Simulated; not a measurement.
Crystal: TiO2, the end point of a relaxation (final pressure about 20 GPa) with DFT, PAW plane waves, r2scan; the starting structure was generated, so it need not be a known form of this composition.

```yaml
crystal:
  lattice:
    - [3.73341, 0.00000, 0.00000]
    - [0.00000, 3.73341, 0.00000]
    - [0.00000, 0.00000, 8.92193]
  atoms:
    - { symbol: Ti, position: [0.50000, 0.50000, 0.50000] }
    - { symbol: Ti, position: [0.00000, 0.50000, 0.25000] }
    - { symbol: O, position: [0.00000, 0.00000, 0.21692] }
    - { symbol: O, position: [0.00000, 0.50000, 0.46692] }
    - { symbol: O, position: [0.00000, 0.50000, 0.03308] }
    - { symbol: O, position: [0.50000, 0.50000, 0.28308] }
    - { symbol: Ti, position: [0.00000, 0.00000, 0.00000] }
    - { symbol: Ti, position: [0.50000, 0.00000, 0.75000] }
    - { symbol: O, position: [0.50000, 0.50000, 0.71692] }
    - { symbol: O, position: [0.50000, 0.00000, 0.96692] }
    - { symbol: O, position: [0.50000, 0.00000, 0.53308] }
    - { symbol: O, position: [0.00000, 0.00000, 0.78308] }
```

What does its first Brillouin zone look like, and which path through it is standard?

Answer. It has a body-centred tetragonal lattice (tI; extended symbol tI2). The zone is a truncated octahedron in its combinatorial type: 14 faces (6 with 4 edges, 8 with 6 edges), 36 edges, 24 vertices. Path: Γ–X–P–N–Γ–M–S | S₀–Γ | X–R | G–M.

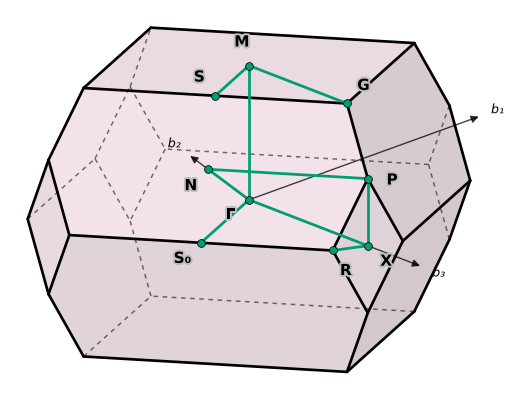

Labels and path follow the convention of Hinuma et al. (2017), as computed by seekpath; the arrows show the directions of the reciprocal primitive vectors b₁, b₂, b₃, in which coordinates are given; lengths include the factor 2π.

| point | k₁ | k₂ | k₃ | length of k (1/Å) |
| --- | --- | --- | --- | --- |
| Γ | 0 | 0 | 0 | 0.000 |
| M | 1/2 | 1/2 | −1/2 | 0.704 |
| X | 0 | 0 | 1/2 | 1.190 |
| P | 1/4 | 1/4 | 1/4 | 1.241 |
| N | 0 | 1/2 | 0 | 0.912 |
| S₀ | −0.294 | 0.294 | 0.294 | 0.989 |
| S | 0.294 | 0.706 | −0.294 | 0.989 |
| R | −0.088 | 0.088 | 1/2 | 1.208 |
| G | 1/2 | 1/2 | −0.088 | 1.208 |

The run behind this (6 atoms in its input) needed 13 min of wall time on 2 threads of Intel Xeon Platinum 8259CL (Skylake/Cascade Lake), with a peak memory of 0.95 GiB. The command was `dft run input.yaml --threads 2 --pin off --max-ram 4096MiB --backend cpu --events-out ev --progress --plain --runs-dir out`. The host was shared with other jobs. The program was a development build.
